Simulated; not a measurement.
Run report: Zr8SeO15, field-gradient calculation (part 2 of 2)

The same run, continued: Zr8SeO15 (defect cell, 24 atoms in the cell); DFT, PBE, plane waves, PAW, Ueff = -5 eV on Zr d, no spin polarisation; cutoff 420 eV, 3×3×3 k-mesh, Fermi–Dirac smearing of 0.01 eV. The structure derives from an entry of the Crystallography Open Database. Some settings of this run were made unusual or wrong on purpose.

Geometry of the input (Å; fractional positions):
```
0.0000  5.0700  5.0700
5.0700  0.0000  5.0700
5.0700  5.0700  0.0000
Zr 0.0000  0.0000  0.0000
Zr -0.0000  0.0000  0.5000
Zr -0.0000  0.5000  0.0000
Zr -0.0000  0.5000  0.5000
Zr 0.5000  -0.0000  0.0000
Zr 0.5000  0.0000  0.5000
Zr 0.5000  0.5000  0.0000
Zr 0.5000  0.5000  0.5000
Se 0.1250  0.1250  0.1250
O  0.1250  0.1250  0.6250
O  0.1250  0.6250  0.1250
O  0.1250  0.6250  0.6250
O  0.6250  0.1250  0.1250
O  0.6250  0.1250  0.6250
O  0.6250  0.6250  0.1250
O  0.6250  0.6250  0.6250
O  0.3750  0.3750  0.3750
O  0.3750  0.3750  0.8750
O  0.3750  0.8750  0.3750
O  0.3750  0.8750  0.8750
O  0.8750  0.3750  0.3750
O  0.8750  0.3750  0.8750
O  0.8750  0.8750  0.3750
O  0.8750  0.8750  0.8750
```

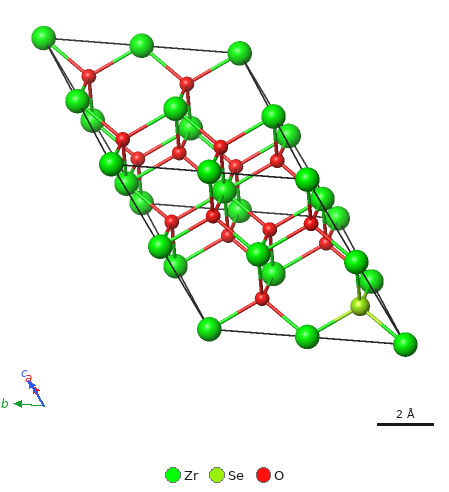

**Figure 1.** The structure (ball-and-stick view of the cell of the calculation, seen at an oblique angle).

Output, continued:
```
--- PAW observables at the nuclei: V_zz in 10²¹ V/m², potentials from the cell's mean, atoms counted from 1 ---
  atom   1  Zr V_zz =    -2.241910   η = 0.0000   by run symmetry: allowed   C_q = +9.5408 MHz
            electrostatic potential = -5928.687408 V   contact ρ = 490520.855009 e/Å³
  atom   2  Zr V_zz =    -2.241910   η = 0.0000   by run symmetry: allowed   C_q = +9.5408 MHz
            electrostatic potential = -5928.687408 V   contact ρ = 490520.855009 e/Å³
  atom   3  Zr V_zz =    -2.241910   η = 0.0000   by run symmetry: allowed   C_q = +9.5408 MHz
            electrostatic potential = -5928.687408 V   contact ρ = 490520.855009 e/Å³
  atom   4  Zr V_zz =    +0.066893   η = 0.0000   by run symmetry: allowed   C_q = -0.2847 MHz
            electrostatic potential = -5928.215870 V   contact ρ = 490520.301181 e/Å³
  atom   5  Zr V_zz =    -2.241910   η = 0.0000   by run symmetry: allowed   C_q = +9.5408 MHz
            electrostatic potential = -5928.687408 V   contact ρ = 490520.855009 e/Å³
  atom   6  Zr V_zz =    +0.066893   η = 0.0000   by run symmetry: allowed   C_q = -0.2847 MHz
            electrostatic potential = -5928.215870 V   contact ρ = 490520.301181 e/Å³
  atom   7  Zr V_zz =    +0.066893   η = 0.0000   by run symmetry: allowed   C_q = -0.2847 MHz
            electrostatic potential = -5928.215870 V   contact ρ = 490520.301181 e/Å³
  atom   8  Zr V_zz =    +0.066893   η = 0.0000   by run symmetry: allowed   C_q = -0.2847 MHz
            electrostatic potential = -5928.215870 V   contact ρ = 490520.301181 e/Å³
  atom   9  Se V_zz =    -0.000000   η = 0.0000   by run symmetry: forbidden
            electrostatic potential = -4716.656467 V   contact ρ = 262881.737745 e/Å³
  atom  10  O  V_zz =    +0.051144   η = 0.0931   by run symmetry: allowed   C_q = -0.0316 MHz
            electrostatic potential = -629.520979 V   contact ρ = 2156.994456 e/Å³
  atom  11  O  V_zz =    +0.051144   η = 0.0931   by run symmetry: allowed   C_q = -0.0316 MHz
            electrostatic potential = -629.520979 V   contact ρ = 2156.994456 e/Å³
  atom  12  O  V_zz =    +0.051144   η = 0.0931   by run symmetry: allowed   C_q = -0.0316 MHz
            electrostatic potential = -629.520979 V   contact ρ = 2156.994456 e/Å³
  atom  13  O  V_zz =    +0.051144   η = 0.0931   by run symmetry: allowed   C_q = -0.0316 MHz
            electrostatic potential = -629.520979 V   contact ρ = 2156.994456 e/Å³
  atom  14  O  V_zz =    +0.051144   η = 0.0931   by run symmetry: allowed   C_q = -0.0316 MHz
            electrostatic potential = -629.520979 V   contact ρ = 2156.994456 e/Å³
  atom  15  O  V_zz =    +0.051144   η = 0.0931   by run symmetry: allowed   C_q = -0.0316 MHz
            electrostatic potential = -629.520979 V   contact ρ = 2156.994456 e/Å³
  atom  16  O  V_zz =    +0.000000   η = 0.0000   by run symmetry: forbidden   C_q = -0.0000 MHz
            electrostatic potential = -629.420753 V   contact ρ = 2156.993209 e/Å³
  atom  17  O  V_zz =    +0.000000   η = 0.0000   by run symmetry: forbidden   C_q = -0.0000 MHz
            electrostatic potential = -629.479134 V   contact ρ = 2156.979875 e/Å³
  atom  18  O  V_zz =    +0.571593   η = 0.2332   by run symmetry: allowed   C_q = -0.3535 MHz
            electrostatic potential = -629.452381 V   contact ρ = 2157.124376 e/Å³
  atom  19  O  V_zz =    +0.571593   η = 0.2332   by run symmetry: allowed   C_q = -0.3535 MHz
            electrostatic potential = -629.452381 V   contact ρ = 2157.124376 e/Å³
  atom  20  O  V_zz =    +0.571593   η = 0.2332   by run symmetry: allowed   C_q = -0.3535 MHz
            electrostatic potential = -629.452381 V   contact ρ = 2157.124376 e/Å³
  atom  21  O  V_zz =    +0.571593   η = 0.2332   by run symmetry: allowed   C_q = -0.3535 MHz
            electrostatic potential = -629.452381 V   contact ρ = 2157.124376 e/Å³
  atom  22  O  V_zz =    +0.571593   η = 0.2332   by run symmetry: allowed   C_q = -0.3535 MHz
            electrostatic potential = -629.452381 V   contact ρ = 2157.124376 e/Å³
  atom  23  O  V_zz =    +0.571593   η = 0.2332   by run symmetry: allowed   C_q = -0.3535 MHz
            electrostatic potential = -629.452381 V   contact ρ = 2157.124376 e/Å³
  atom  24  O  V_zz =    +0.000000   η = 0.0000   by run symmetry: forbidden   C_q = -0.0000 MHz
            electrostatic potential = -629.835592 V   contact ρ = 2157.778876 e/Å³
--- Band table (eV) ---
  k-point 0: bands = ["-34.3562", "-34.3500", "-34.3500", "-34.3500", "-34.3173", "-34.3173", "-34.3173", "-34.2593", "-33.9126", "-33.9126", "-33.8233", "-33.8233", "-33.8233", "-13.5111", "-13.0652", "-13.0614", "-13.0614", "-13.0458", "-13.0458", "-13.0458", "-12.6474", "-12.6474", "-12.6474", "-12.4012", "-12.4012", "-12.4012", "-12.3428", "-12.3428", "-12.3428", "-12.2549", "-12.2549", "-12.2250", "-12.2250", "-12.2250", "-12.2061", "-12.2061", "-12.2061", "-5.4349", "-4.7491", "-4.7491", "-4.7491", "-4.5688", "-4.4069", "-4.4069", "-3.8386", "-3.2085", "-3.2085", "-3.1863", "-3.1622", "-3.1622", "-3.1622", "-2.9773", "0.5304", "6.2156", "6.2156", "6.2156", "7.1497", "7.1497", "7.1497", "8.0106", "8.0106", "8.1206", "8.1206", "8.1206", "8.2256", "8.2256", "8.2256", "9.6485", "9.6485", "9.6485", "9.6929", "9.6929", "9.6929", "10.2798", "10.2798", "10.2798", "10.3561", "10.3910", "10.3910", "10.3910", "10.4788", "11.0363", "11.0363", "11.0809", "11.0809", "11.0809", "11.1342", "11.1342", "11.1342", "11.1564", "11.1564", "11.1564", "11.4837", "11.4837", "11.4837", "12.3513", "12.3513", "12.3513", "13.1403", "13.1403", "13.1403", "14.9717", "14.9717", "15.6667", "15.6667", "15.6667", "15.7645", "15.7645", "15.7645", "15.9007", "15.9007", "15.9613", "15.9613", "15.9613", "16.5637", "16.5637", "16.5637", "18.3152", "18.3152", "18.5576", "18.6234", "18.6234", "18.6234", "19.1363", "19.8267"]
  k-point 1: bands = ["-34.3576", "-34.3431", "-34.3431", "-34.3420", "-34.3215", "-34.3173", "-34.3173", "-34.2484", "-33.9126", "-33.9126", "-33.8240", "-33.8224", "-33.8224", "-13.4075", "-12.9945", "-12.9759", "-12.9759", "-12.9591", "-12.9591", "-12.9289", "-12.7206", "-12.6657", "-12.6657", "-12.4926", "-12.4926", "-12.4762", "-12.4153", "-12.3859", "-12.3650", "-12.3650", "-12.3417", "-12.3417", "-12.2438", "-12.2438", "-12.2425", "-12.2223", "-12.2223", "-5.0483", "-4.6450", "-4.4337", "-4.4337", "-4.3144", "-4.2167", "-4.2167", "-3.7525", "-3.4782", "-3.4782", "-3.4499", "-3.4080", "-3.4080", "-3.3876", "-3.2656", "0.3161", "6.7707", "6.7707", "6.8269", "7.4301", "7.4301", "7.7926", "7.7990", "7.7990", "8.0148", "8.0148", "8.0403", "8.4329", "8.4329", "8.5359", "9.1553", "9.1553", "9.1614", "9.2281", "9.2281", "9.2523", "9.3915", "9.3915", "9.4416", "9.6254", "10.7888", "10.9261", "10.9261", "11.0497", "11.0497", "11.0786", "11.1238", "11.1583", "11.1703", "11.1703", "11.3035", "11.3035", "11.4547", "11.4547", "11.4555", "11.5340", "11.5340", "11.6576", "11.8232", "11.8232", "11.8658", "12.4943", "12.4943", "12.5112", "15.6090", "15.6090", "15.9137", "15.9137", "15.9750", "16.0609", "16.0609", "16.0618", "16.1749", "16.1749", "16.2217", "16.2217", "16.2897", "16.4543", "16.4690", "16.4690", "18.6704", "18.6704", "18.7739", "18.7828", "18.7828", "18.9156", "19.3296", "19.5873"]
  k-point 2: bands = ["-34.3545", "-34.3444", "-34.3444", "-34.3397", "-34.3274", "-34.3125", "-34.3125", "-34.2468", "-33.9127", "-33.9126", "-33.8249", "-33.8216", "-33.8216", "-13.3558", "-13.0056", "-12.9322", "-12.9196", "-12.9068", "-12.9068", "-12.8815", "-12.7745", "-12.6730", "-12.6730", "-12.5824", "-12.5096", "-12.4662", "-12.4662", "-12.4538", "-12.4288", "-12.3461", "-12.3461", "-12.2865", "-12.2865", "-12.2556", "-12.2489", "-12.2489", "-12.2424", "-4.8885", "-4.3810", "-4.3809", "-4.3809", "-4.2358", "-4.1148", "-4.1101", "-3.8034", "-3.6941", "-3.5230", "-3.5230", "-3.5092", "-3.5041", "-3.4834", "-3.3851", "0.2497", "6.8436", "6.8436", "7.2159", "7.5267", "7.5267", "7.6771", "7.8779", "7.8779", "7.8946", "8.3541", "8.4381", "8.5104", "8.5104", "8.6595", "8.6865", "8.6865", "8.7111", "8.7111", "9.7334", "9.7894", "9.7894", "9.8481", "9.9798", "10.0249", "10.1786", "10.2008", "10.3158", "10.3446", "10.3446", "10.6112", "10.6745", "10.6745", "10.7143", "10.7389", "10.8521", "11.1278", "11.2576", "11.2576", "11.9224", "11.9224", "12.0012", "12.0481", "12.0481", "12.3771", "12.3771", "12.4493", "13.0128", "13.0128", "15.2934", "15.6441", "15.6441", "15.6647", "15.8132", "16.0022", "16.0540", "16.1881", "16.3119", "16.3119", "16.4864", "16.5122", "16.6060", "16.6060", "16.6292", "16.6292", "18.5158", "18.6410", "18.7905", "18.9174", "18.9174", "19.1914", "19.2033", "19.5589"]
  k-point 3: bands = ["-34.3553", "-34.3469", "-34.3403", "-34.3301", "-34.3282", "-34.3148", "-34.3141", "-34.2433", "-33.9127", "-33.9126", "-33.8251", "-33.8215", "-33.8210", "-13.2885", "-13.0246", "-12.8804", "-12.8775", "-12.8417", "-12.8365", "-12.7745", "-12.7469", "-12.7047", "-12.6990", "-12.6481", "-12.6448", "-12.6259", "-12.5012", "-12.4679", "-12.3763", "-12.3422", "-12.3390", "-12.3118", "-12.3039", "-12.2878", "-12.2774", "-12.2556", "-12.2337", "-4.5708", "-4.3804", "-4.3366", "-4.0565", "-4.0546", "-4.0020", "-3.9838", "-3.8587", "-3.8333", "-3.7524", "-3.6699", "-3.6398", "-3.6313", "-3.5894", "-3.5382", "0.1796", "7.1679", "7.3074", "7.3319", "7.6902", "7.7767", "7.7995", "7.9336", "7.9355", "8.0246", "8.0586", "8.1334", "8.3435", "8.3802", "8.6053", "8.6150", "8.9706", "8.9879", "9.0586", "9.0839", "9.1710", "9.3098", "9.6169", "9.6216", "9.6484", "9.8001", "9.9047", "9.9200", "10.5309", "10.5927", "10.5938", "10.6313", "10.9274", "10.9490", "11.2164", "11.2974", "11.6174", "11.6328", "11.7196", "11.8108", "11.8708", "11.9057", "11.9138", "11.9532", "12.0908", "12.1805", "12.3968", "12.5421", "12.7695", "15.5797", "15.7017", "15.8143", "15.8652", "15.8766", "16.0633", "16.2594", "16.3248", "16.3451", "16.4243", "16.4429", "16.4479", "16.4836", "16.5189", "16.6631", "16.7547", "18.7088", "18.7787", "19.0677", "19.2164", "19.2425", "19.3197", "19.4430", "19.4970"]
Occupation matrices written to [file]
--- Löwdin populations: 24 sites ---
  site symbol       q [e]
     0     Zr     10.9495
     1     Zr     10.9495
     2     Zr     10.9495
     3     Zr     10.7225
     4     Zr     10.9495
     5     Zr     10.7225
     6     Zr     10.7225
     7     Zr     10.7225
     8     Se     15.5740
     9      O      6.5962
    10      O      6.5962
    11      O      6.5962
    12      O      6.5962
    13      O      6.5962
    14      O      6.5962
    15      O      6.5948
    16      O      6.5968
    17      O      6.6076
    18      O      6.6076
    19      O      6.6076
    20      O      6.6076
    21      O      6.6076
    22      O      6.6076
    23      O      6.5815
  spilling = 0.003675 (of n_electrons = 202.000000)
```

File populations.tsv:
```
# site	symbol	l	j	q
# orbitals = lowdin
# n_electrons = 202.000000
# spilling = 0.003675
# projection_atom_Zr: [Ar 3d10] 4s2 4p6 4d2 5s2
# projection_atom_Se: [Ar] 3d10 4s2 4p4
# projection_atom_O: [He] 2s2 2p4
0	Zr	0_4S	-	1.941728
0	Zr	0_5S	-	0.403752
0	Zr	1_4P	-	5.972553
0	Zr	2_4D	-	2.631482
1	Zr	0_4S	-	1.941728
1	Zr	0_5S	-	0.403752
1	Zr	1_4P	-	5.972553
1	Zr	2_4D	-	2.631482
2	Zr	0_4S	-	1.941728
2	Zr	0_5S	-	0.403752
2	Zr	1_4P	-	5.972553
2	Zr	2_4D	-	2.631482
3	Zr	0_4S	-	1.953054
3	Zr	0_5S	-	0.399137
3	Zr	1_4P	-	5.981916
3	Zr	2_4D	-	2.388387
4	Zr	0_4S	-	1.941728
4	Zr	0_5S	-	0.403752
4	Zr	1_4P	-	5.972553
4	Zr	2_4D	-	2.631482
5	Zr	0_4S	-	1.953054
5	Zr	0_5S	-	0.399137
5	Zr	1_4P	-	5.981916
5	Zr	2_4D	-	2.388387
6	Zr	0_4S	-	1.953054
6	Zr	0_5S	-	0.399137
6	Zr	1_4P	-	5.981916
6	Zr	2_4D	-	2.388387
7	Zr	0_4S	-	1.953054
7	Zr	0_5S	-	0.399137
7	Zr	1_4P	-	5.981916
7	Zr	2_4D	-	2.388387
8	Se	0_4S	-	1.489873
8	Se	1_4P	-	4.085399
8	Se	2_3D	-	9.998697
9	O	0_2S	-	1.712470
9	O	1_2P	-	4.883709
10	O	0_2S	-	1.712470
10	O	1_2P	-	4.883709
11	O	0_2S	-	1.712470
11	O	1_2P	-	4.883709
12	O	0_2S	-	1.712470
12	O	1_2P	-	4.883709
13	O	0_2S	-	1.712470
13	O	1_2P	-	4.883709
14	O	0_2S	-	1.712470
14	O	1_2P	-	4.883709
15	O	0_2S	-	1.712435
15	O	1_2P	-	4.882341
16	O	0_2S	-	1.712466
16	O	1_2P	-	4.884366
17	O	0_2S	-	1.716040
17	O	1_2P	-	4.891531
18	O	0_2S	-	1.716040
18	O	1_2P	-	4.891531
19	O	0_2S	-	1.716040
19	O	1_2P	-	4.891531
20	O	0_2S	-	1.716040
20	O	1_2P	-	4.891531
21	O	0_2S	-	1.716040
21	O	1_2P	-	4.891531
22	O	0_2S	-	1.716040
22	O	1_2P	-	4.891531
23	O	0_2S	-	1.726377
23	O	1_2P	-	4.855129
```

Outcome:

- outcome: converged
- electrons treated: 202
- free energy: −47517.0617 eV
- Fermi energy: 14.058 eV
- gap on the k-point mesh: 1.83 eV
- pressure: 20.97 GPa
- field gradient V_zz (10²¹ V/m²): Zr −2.24, Zr −2.24, Zr −2.24, Zr 0.0669, Zr −2.24, Zr 0.0669, Zr 0.0669, Zr 0.0669 (the first 8 of 24 sites)
- largest force (length of the vector): 8.038 eV/Å
- wall time: 31 s
- peak memory: 0.65 GiB

Diagnosis:

The input was spoiled on purpose: an enormous or negative U (`hamiltonian.hubbard`). Such a U drives the occupations to unphysical values. The run converged all the same; its numbers are those of the faulty input and shouldn't be used. Warnings of the run: the field gradients leave out spin–orbit coupling.

Hardware: one thread of Arm Neoverse V1. The host was shared, and the program was a development build.
